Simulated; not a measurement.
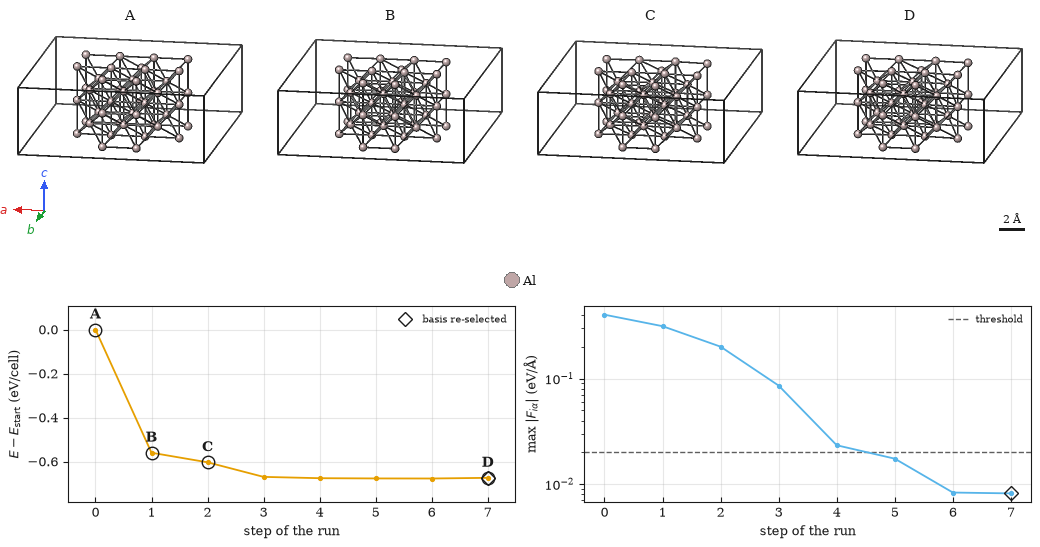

Frames of a relaxation of a wire of composition Al, marked on the history of the run. A ball-and-stick model of the 2 repeat of the cell, with the vacuum cut short, seen from a free direction.

Case: wire along [1 1 0], 17 atoms a period.

Level of theory: DFT PBEsol, scalar-relativistic, plane waves, PAW.

Input
```yaml
crystal:
  lattice:
    - [17.5, 0.0, 0.0]
    - [0.0, 19.3, 0.0]
    - [0.0, 0.0, 2.8394492406]
  atoms:
    - { symbol: Al, position: [0.2566186365, 0.5520153838, 0.0] }
    - { symbol: Al, position: [0.2566186365, 0.3439538487, 0.0] }
    - { symbol: Al, position: [0.5811271212, 0.7600769188, 0.0] }
    - { symbol: Al, position: [0.5811271212, 0.5520153838, 0.0] }
    - { symbol: Al, position: [0.5811271212, 0.3439538487, 0.0] }
    - { symbol: Al, position: [0.5, 0.6560461513, 0.5] }
    - { symbol: Al, position: [0.5, 0.4479846162, 0.5] }
    - { symbol: Al, position: [0.5, 0.2399230812, 0.5] }
    - { symbol: Al, position: [0.3377457577, 0.6560461513, 0.5] }
    - { symbol: Al, position: [0.3377457577, 0.4479846162, 0.5] }
    - { symbol: Al, position: [0.6622542423, 0.6560461513, 0.5] }
    - { symbol: Al, position: [0.6622542423, 0.4479846162, 0.5] }
    - { symbol: Al, position: [0.4188728788, 0.7600769188, 0.0] }
    - { symbol: Al, position: [0.4188728788, 0.5520153838, 0.0] }
    - { symbol: Al, position: [0.4188728788, 0.3439538487, 0.0] }
    - { symbol: Al, position: [0.7433813635, 0.5520153838, 0.0] }
    - { symbol: Al, position: [0.7433813635, 0.3439538487, 0.0] }
basis:
  ecutwfc: 420
kpoints:
  mp_grid: { grid: [1, 1, 19] }
hamiltonian:
  xc: pbesol
scf:
  occupations: { method: gaussian, width: 0.05 }
output:
  forces: true
  stress: true
  eigenvalues: true
  populations: true
  write_density: true
  write_potential: true
  elf: true
  volumetric_format: npy
relax:
  adjacent_minimum: "off"
  f_tol: 0.02
  max_steps: 45
  cell: { fix: [a, b, alpha, beta, gamma], stress_tol: 0.03 }
```

Run as
```bash
dft run input.yaml --threads 4 --pin off --max-ram 11264MiB --backend cpu --events-out ev --progress --plain --runs-dir out
```

Describe the path.

Answer. Over 6 accepted moves (7 points after the start) the energy falls by 0.674 eV per cell of the calculation. The largest force component goes from 0.4 to 0.0082 eV/Å. At 1 point the geometry stayed and the basis and grid were re-selected for the new cell (energy shift of 3.0 meV per cell of the calculation at most each time). The largest moves relative to the centre of the atoms, 0.17 Å, are those of Al1, Al5, Al15 and Al16. Along the periodic axis the drawn cell goes c 5.679 → 5.374 Å (−5.4 %). Among the contacts that change: Al5–Al15 2.839 → 3.066 Å, Al10–Al10 2.839 → 2.687 Å, Al3–Al13 2.839 → 2.723 Å, Al7–Al10 2.839 → 2.950 Å. Bond angles that change, for instance: Al5–Al8–Al15 60.0° → 66.7°, Al5–Al8–Al15 90.0° → 93.9°, Al10–Al2–Al15 60.0° → 63.5°. Cost: 7.1 min on 4 threads of Intel(R) Xeon(R) Processor @ 2.50GHz (Skylake/Cascade Lake), on a shared host, peak memory 1.4 GiB. Energy changes below include the shifts from bases selected anew. From step 0 to 1: Al atoms move most (0.20 Å), energy −0.560 eV per cell of the calculation. From step 1 to 2: Al atoms move most (0.11 Å), energy −43.6 meV per cell of the calculation. From step 2 to 7: Al atoms move most (0.08 Å), energy −70.6 meV per cell of the calculation.
